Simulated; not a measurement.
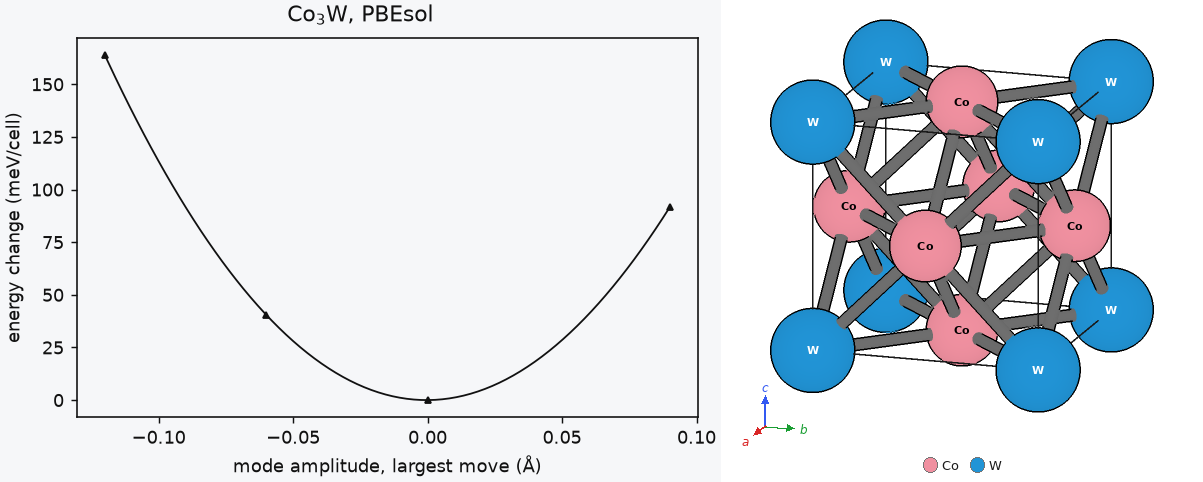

The figure shows the energy change against mode amplitude for Co₃W, space group Pm-3m (No. 221). The cell is drawn beside the plot.

The given structure:
```yaml
crystal:
  lattice:
    - [3.55056, 0.00000, 0.00000]
    - [0.00000, 3.55056, 0.00000]
    - [0.00000, 0.00000, 3.55056]
  atoms:
    - { symbol: Co, position: [0.50000, 0.50000, 0.00000] }
    - { symbol: Co, position: [0.50000, 0.00000, 0.50000] }
    - { symbol: Co, position: [0.00000, 0.50000, 0.50000] }
    - { symbol: W, position: [0.00000, 0.00000, 0.00000] }
```

Displacement pattern for amplitude 1 (x, y, z for each atom, in the order of the cell):
```json
{"atom": "Co1", "x": "-0.71", "y": "0.00", "z": "0.00"}
{"atom": "Co2", "x": "0.71", "y": "0.00", "z": "0.71"}
{"atom": "Co3", "x": "0.00", "y": "0.00", "z": "-0.71"}
{"atom": "W4", "x": "0.00", "y": "0.00", "z": "0.00"}
```

Calculation: a normal mode of the cell frozen into a crystal at growing amplitude, by plane-wave density functional theory with PAW datasets, free energies less that of the undisturbed cell; scalar-relativistic. Level: PBEsol, collinear spin.

```tsv
setting	value
wave cutoff	420 eV
k mesh	14×14×14
occupations	Gaussian
smearing width	0.15 eV
k shift	(0, 0, 0) (mesh steps)
start	relaxed
```

### Does the undistorted structure sit at the bottom of the curve?

Yes: the energy rises on both sides of the starting structure, which is therefore a minimum along this path.

Keep in mind: state may not be the lowest.

Cost: 4 of the runs behind this (PBEsol single point; inputs of 4 atoms) took 27 s to 2.3 min of wall time each, on 1 to 2 threads of Arm Neoverse V2 or Intel Xeon 6975P-C (Granite Rapids). Launch command of the longest: `dft run input.yaml --threads 2 --pin off --max-ram 5120MiB --backend cpu --events-out ev --progress --plain --runs-dir out`. The hosts were shared with other jobs. The program was a development build.
